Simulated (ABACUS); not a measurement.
Electronic-structure run of GaAs (part 2 of 2)

GaAs (2 atoms in the cell); Kohn-Sham DFT of a periodic cell, LDA-PW92, GBRV ultrasoft 1.5 LDA, no spin polarisation (ABACUS 3.10.1); cutoff 544.23 eV, 6×6×6 k-mesh, fermi-dirac of 0.05 eV. The structure derives from an entry of the Crystallography Open Database.

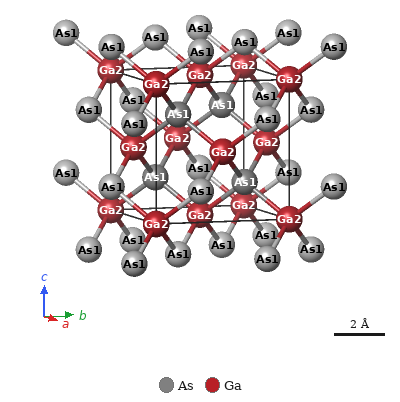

The structure (ball-and-stick view of the cell 4 times as large as that of the calculation, set on its symmetry axes, seen slightly off an axis; neighbours outside the cell are drawn fainter; atoms are numbered from 1 in the order of the input).

Output, continued
```
 PW ALGORITHM --------------- ION=   1  ELEC=   3--------------------------------

 Density error is 0.375544769585
                          Error Threshold = 0.01
----------------------------------------------------------
     Energy           Rydberg                 eV
----------------------------------------------------------
 E_KohnSham     -454.8383249845      -6188.3928885643
 E_Harris       -440.2505867879      -5989.9165281593
 E_Fermi        0.4956574810         6.7437659983
----------------------------------------------------------

 PW ALGORITHM --------------- ION=   1  ELEC=   4--------------------------------

 Density error is 0.0666473235519
                          Error Threshold = 0.00156476987327
----------------------------------------------------------
     Energy           Rydberg                 eV
----------------------------------------------------------
 E_KohnSham     -454.8330460846      -6188.3210654476
 E_Harris       -448.4076815102      -6100.8994955078
 E_Fermi        0.5147185793         7.0031055452
----------------------------------------------------------

 PW ALGORITHM --------------- ION=   1  ELEC=   5--------------------------------

 Density error is 0.00126793554317
                          Error Threshold = 0.000277697181466
----------------------------------------------------------
     Energy           Rydberg                 eV
----------------------------------------------------------
 E_KohnSham     -454.8442843879      -6188.4739704085
 E_Harris       -453.9733309846      -6176.6240414309
 E_Fermi        0.5235417204         7.1231505383
----------------------------------------------------------

 PW ALGORITHM --------------- ION=   1  ELEC=   6--------------------------------

 Density error is 0.000202848246742
                          Error Threshold = 5.2830647632e-06
----------------------------------------------------------
     Energy           Rydberg                 eV
----------------------------------------------------------
 E_KohnSham     -454.8444875443      -6188.4767344927
 E_Harris       -454.5115799775      -6183.9472946766
 E_Fermi        0.5253813253         7.1481796465
----------------------------------------------------------

 PW ALGORITHM --------------- ION=   1  ELEC=   7--------------------------------

 Density error is 2.44543002835e-06
                          Error Threshold = 8.45201028091e-07
----------------------------------------------------------
     Energy           Rydberg                 eV
----------------------------------------------------------
 E_KohnSham     -454.8445239362      -6188.4772296296
 E_Harris       -454.8155612305      -6188.0831718029
 E_Fermi        0.5260439192         7.1571946992
----------------------------------------------------------

 PW ALGORITHM --------------- ION=   1  ELEC=   8--------------------------------

 Density error is 1.44681246643e-06
                          Error Threshold = 1.01892917848e-08
----------------------------------------------------------
     Energy           Rydberg                 eV
----------------------------------------------------------
 E_KohnSham     -454.8445259191      -6188.4772566086
 E_Harris       -454.8714209394      -6188.8431821328
 E_Fermi        0.5261108735         7.1581056592
----------------------------------------------------------

 PW ALGORITHM --------------- ION=   1  ELEC=   9--------------------------------

 Density error is 9.13072182837e-08
                          Error Threshold = 6.02838527679e-09
----------------------------------------------------------
     Energy           Rydberg                 eV
----------------------------------------------------------
 E_KohnSham     -454.8445260498      -6188.4772583864
 E_Harris       -454.8508973670      -6188.5639446043
 E_Fermi        0.5260806043         7.1576938256
----------------------------------------------------------

 PW ALGORITHM --------------- ION=   1  ELEC=  10--------------------------------

 Density error is 9.77052356759e-10
                          Error Threshold = 3.80446742849e-10
----------------------------------------------------------
     Energy           Rydberg                 eV
----------------------------------------------------------
 E_KohnSham     -454.8445260670      -6188.4772586201
 E_KS(sigma->0) -454.8445132995      -6188.4770849100
 E_Harris       -454.8451548044      -6188.4858130313
 E_band         -43.1420558249       -586.9777826530
 E_one_elec     -407.2613562897      -5541.0750207478
 E_Hartree      211.2282005621       2873.9071059312
 E_xc           -78.9035796027       -1073.5382751933
 E_Ewald        -179.9077652018      -2447.7707211901
 E_entropy(-TS) -0.0000255349        -0.0003474201
 E_descf        0.0000000000         0.0000000000
 E_exx          0.0000000000         0.0000000000
 E_Fermi        0.5260740072         7.1576040677
----------------------------------------------------------

 charge density convergence is achieved
 final etot is -6188.4772586 eV
 EFERMI = 7.1576040677 eV

 STATE ENERGY(eV) AND OCCUPATIONS    NSPIN == 1
 1/4 kpoint (Cartesian) = 0.0000 0.0000 0.0000 (1291 pws)
       1       -86.9790     0.00925926
       2       -86.9790     0.00925926
       3       -86.9790     0.00925926
       4       -7.86817     0.00925926
       5       -7.86817     0.00925926
       6       -7.86817     0.00925926
       7       -7.78833     0.00925926
       8       -7.78833     0.00925926
       9       -5.80462     0.00925926
      10        6.98766     0.00895993
      11        6.98766     0.00895993
      12        6.98766     0.00895993
      13        7.26902    0.000900310
      14        10.6648    3.18881e-33
      15        10.6648    3.18881e-33
      16        10.6648    3.18881e-33
      17        14.3555    2.79481e-65
      18        17.1910        0.00000
      19        17.1910        0.00000
      20        18.4774        0.00000
      21        18.4774        0.00000
      22        18.4774        0.00000

 2/4 kpoint (Cartesian) = 0.11785 0.11785 0.11785 (1315 pws)
       1       -86.9793      0.0740741
       2       -86.9793      0.0740741
       3       -86.9793      0.0740741
       4       -7.89085      0.0740741
       5       -7.86223      0.0740741
       6       -7.86223      0.0740741
       7       -7.78852      0.0740741
       8       -7.78852      0.0740741
       9       -5.48385      0.0740741
      10        4.19869      0.0740741
      11        6.60386      0.0740729
      12        6.60386      0.0740729
      13        8.46735    3.11457e-13
      14        11.2147    4.27141e-37
      15        11.2147    4.27141e-37
      16        11.5585    4.40710e-40
      17        15.7551    1.55748e-76
      18        16.0459    4.64038e-79
      19        16.0459    4.64038e-79
      20        17.6946        0.00000
      21        20.9294        0.00000
      22        20.9294        0.00000

 3/4 kpoint (Cartesian) = 0.23570 0.23570 0.23570 (1308 pws)
       1       -86.9793      0.0740741
       2       -86.9793      0.0740741
       3       -86.9791      0.0740741
       4       -7.93031      0.0740741
       5       -7.85233      0.0740741
       6       -7.85233      0.0740741
       7       -7.78662      0.0740741
       8       -7.78662      0.0740741
       9       -4.65588      0.0740741
      10        1.53931      0.0740741
      11        6.05626      0.0740741
      12        6.05626      0.0740741
      13        8.04337    1.49960e-09
      14        11.6332    9.88118e-41
      15        11.6332    9.88118e-41
      16        14.0820    5.30539e-62
      17        15.5825    4.91529e-75
      18        16.6651    1.94292e-84
      19        16.6651    1.94292e-84
      20        20.3205        0.00000
      21        23.5040        0.00000
      22        23.5040        0.00000

 4/4 kpoint (Cartesian) = 0.35355 0.35355 0.35355 (1308 pws)
       1       -86.9793      0.0370370
       2       -86.9793      0.0370370
       3       -86.9791      0.0370370
       4       -7.94804      0.0370370
       5       -7.84870      0.0370370
       6       -7.84870      0.0370370
       7       -7.78432      0.0370370
       8       -7.78432      0.0370370
       9       -4.03830      0.0370370
      10       0.280352      0.0370370
      11        5.84124      0.0370370
      12        5.84124      0.0370370
      13        7.82338    6.10673e-08
      14        11.5721    1.67904e-40
      15        11.5721    1.67904e-40
      16        14.5763    1.35207e-66
      17        17.1988        0.00000
      18        18.8808        0.00000
      19        18.8808        0.00000
      20        19.3419        0.00000
      21        20.1841        0.00000
      22        20.1841        0.00000

------------------------------------------------------------------------------------------
 TOTAL-FORCE (eV/Angstrom)
------------------------------------------------------------------------------------------
                       As1         0.0000000000         0.0000000000         0.0000000000
                       Ga1         0.0000000000         0.0000000000         0.0000000000
------------------------------------------------------------------------------------------

----------------------------------------------------------------
 TOTAL-STRESS (KBAR)
----------------------------------------------------------------
       -20.5878444876         0.0000000000        -0.0000000000
        -0.0000000000       -20.5878444876         0.0000000000
        -0.0000000000        -0.0000000000       -20.5878444876
----------------------------------------------------------------
 TOTAL-PRESSURE: -20.587844 KBAR

 --------------------------------------------
 !FINAL_ETOT_IS -6188.4772586200742808 eV
 --------------------------------------------
```

Standard output
```
ABACUS v3.10.1

               Atomic-orbital Based Ab-initio Computation at UStc

 dft_functional readin is: LDA_X+LDA_C_PW
 dft_functional in pseudopot file is: PZ
 Please make sure this is what you need
 dft_functional readin is: LDA_X+LDA_C_PW
 dft_functional in pseudopot file is: PZ
 Please make sure this is what you need

%%%%%%%%%%%%%%%%%%%%%%%%%%%%%%%%%%%%%%%%%%%%%%%%%%%%%%%%%%%%%%%%%%%%%%%%%%%%%%%%%%%%%%%%%%%%%%%%%%%%%%%%%
 Warning: the number of valence electrons in pseudopotential > 3 for Ga: [Ar] 3d10 4s2 4p1
 Pseudopotentials with additional electrons can yield (more) accurate outcomes, but may be less efficient.
 If you're confident that your chosen pseudopotential is appropriate, you can safely ignore this warning.
%%%%%%%%%%%%%%%%%%%%%%%%%%%%%%%%%%%%%%%%%%%%%%%%%%%%%%%%%%%%%%%%%%%%%%%%%%%%%%%%%%%%%%%%%%%%%%%%%%%%%%%%%

 UNIFORM GRID DIM        : 32 * 32 * 32
 UNIFORM GRID DIM(BIG)   : 45 * 45 * 45
 UNIFORM GRID DIM(DENSE) : 45 * 45 * 45
func,idLDA_X 1
func,idLDA_C_PW 12
 ---------------------------------------------------------
 Self-consistent calculations for electrons
 ---------------------------------------------------------
 SPIN    KPOINTS         PROCESSORS  THREADS
 1       16              4           4
 ---------------------------------------------------------
 Use plane wave basis
 ---------------------------------------------------------
 ELEMENT NATOM       XC
 As      1
 Ga      1
 ---------------------------------------------------------
 Initial plane wave basis and FFT box
 ---------------------------------------------------------
 -------------------------------------------
 SELF-CONSISTENT :
 -------------------------------------------
 START CHARGE      : atomic
 ITER       ETOT/eV          EDIFF/eV         DRHO
 DA1     -6.12801028e+03   0.00000000e+00   7.1754e+00
 DA2     -6.18176876e+03  -5.37584795e+01   5.2308e+00
 DA3     -6.18839289e+03  -6.62412411e+00   3.7554e-01
 DA4     -6.18832107e+03   7.18231167e-02   6.6647e-02
 DA5     -6.18847397e+03  -1.52904961e-01   1.2679e-03
 DA6     -6.18847673e+03  -2.76408420e-03   2.0285e-04
 DA7     -6.18847723e+03  -4.95136871e-04   2.4454e-06
 DA8     -6.18847726e+03  -2.69790543e-05   1.4468e-06
 DA9     -6.18847726e+03  -1.77776843e-06   9.1307e-08
 DA10    -6.18847726e+03  -2.33662554e-07   9.7705e-10
----------------------------------------------------------------
 TOTAL-STRESS (KBAR)
----------------------------------------------------------------
       -20.5878444876         0.0000000000        -0.0000000000
        -0.0000000000       -20.5878444876         0.0000000000
        -0.0000000000        -0.0000000000       -20.5878444876
----------------------------------------------------------------
 TOTAL-PRESSURE: -20.587844 KBAR
```

The run was set up as follows.

Input file
```
INPUT_PARAMETERS
suffix              GaAs
calculation         scf
basis_type          pw
pseudo_dir          ./
symmetry            1
dft_functional      LDA_X+LDA_C_PW
ecutwfc             40
pseudo_rcut         10
nspin               1
nbands              22
ks_solver           dav
smearing_method     fd
smearing_sigma      0.00367493
scf_thr             1e-08
scf_nmax            100
mixing_type         broyden
mixing_beta         0.7
cal_force           1
cal_stress          1
ecutrho             320
out_chg             1
kpar                4
```

File STRU
```
ATOMIC_SPECIES
As 74.9216 as_lda_v1.uspp.F.UPF
Ga 69.7230 ga_lda_v1.4.uspp.F.UPF

LATTICE_CONSTANT
7.5546896700

LATTICE_VECTORS
0.0000000000 0.7071067812 0.7071067812
0.7071067812 0.0000000000 0.7071067812
0.7071067812 0.7071067812 0.0000000000

ATOMIC_POSITIONS
Cartesian

As
0.0
1
1.0606601718 1.0606601718 1.0606601718 1 1 1

Ga
0.0
1
0.0000000000 0.0000000000 0.0000000000 1 1 1
```

File KPT
```
K_POINTS
0
Gamma
6 6 6 0 0 0
```

Run as:
```bash
OMP_NUM_THREADS=1 mpirun -np 4 abacus > log
```

Key numbers

```tsv
quantity	value
outcome	converged
space group (tolerance 0.01 Å)	F-43m (216)
electrons treated	24
free energy	−6188.4773 eV
Fermi energy of the self-consistent step	7.158 eV
gap on the k-point mesh	0.28 eV
pressure	−2.06 GPa
largest force (length of the vector)	under 0.001 eV/Å
hardware	4 threads of Intel Xeon (Sapphire Rapids), 16 GiB of memory available, shared host
```
